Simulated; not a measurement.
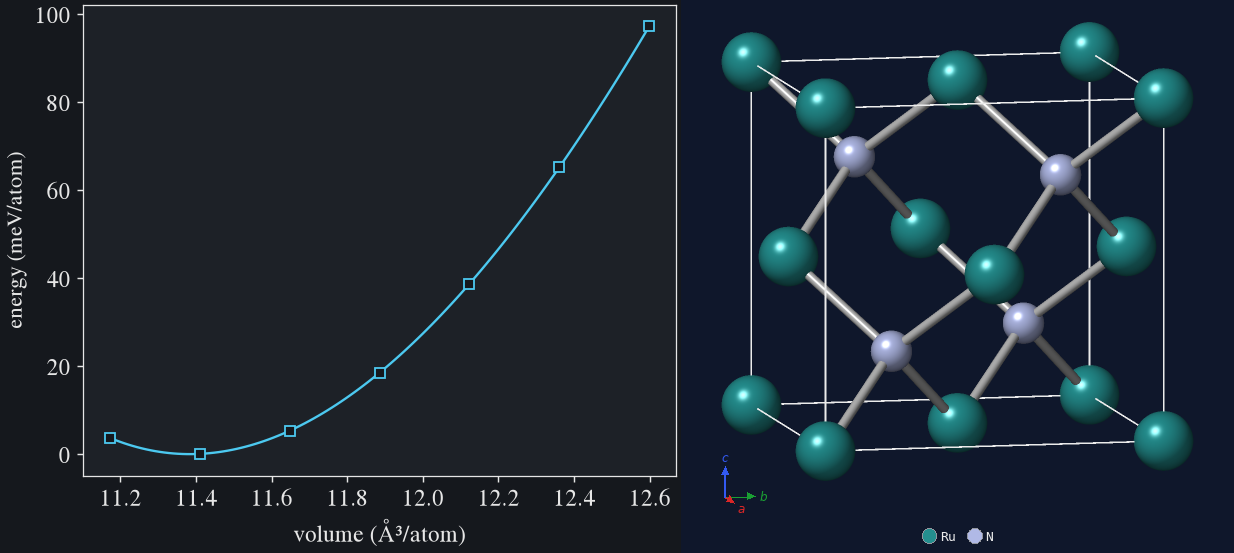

The plot gives the computed energy against volume for RuN, space group F-43m (No. 216). The conventional cell is drawn beside the plot.

The given structure:
```
Ru N
1.0
     0.00000    2.28214    2.28214
     2.28214    0.00000    2.28214
     2.28214    2.28214    0.00000
Ru N
1 1
Direct
  0.00000 0.00000 0.00000
  0.25000 0.25000 0.25000
```

How it was computed, with an electronic-structure code: all-electron LAPW DFT, no spin polarisation; energies at scaled volumes of the given cell, shape and fractions fixed, counted from the fit's minimum, third-order Birch-Murnaghan fit. Level: PBEsol.

- k mesh: 10×10×10
- occupations: Fermi–Dirac
- smearing width: 0.05 eV
- potentials: all electron LAPW, scalar relativistic
- program settings: basis error eV/atom 0.001

From this curve and the settings, what does the calculation give for the pressure at the same points?

The pressure falls from 5.67 GPa at volume 11.17 Å³/atom to −23.33 GPa at 12.60 Å³/atom, and changes sign near 11.38 Å³/atom.

```json
{"volume (Å³/atom)": "11.17", "pressure (GPa)": "5.67"}
{"volume (Å³/atom)": "11.41", "pressure (GPa)": "-0.68"}
{"volume (Å³/atom)": "11.65", "pressure (GPa)": "-6.33"}
{"volume (Å³/atom)": "11.89", "pressure (GPa)": "-11.36"}
{"volume (Å³/atom)": "12.12", "pressure (GPa)": "-15.83"}
{"volume (Å³/atom)": "12.36", "pressure (GPa)": "-19.80"}
{"volume (Å³/atom)": "12.60", "pressure (GPa)": "-23.33"}
```

Time and hardware: the PBEsol equation of state behind this (2 atoms in its input) needed 2.2 min (wall time) on one thread of Intel Xeon at 2.7 GHz. The host was shared, so the time is rough. The program was a development build.
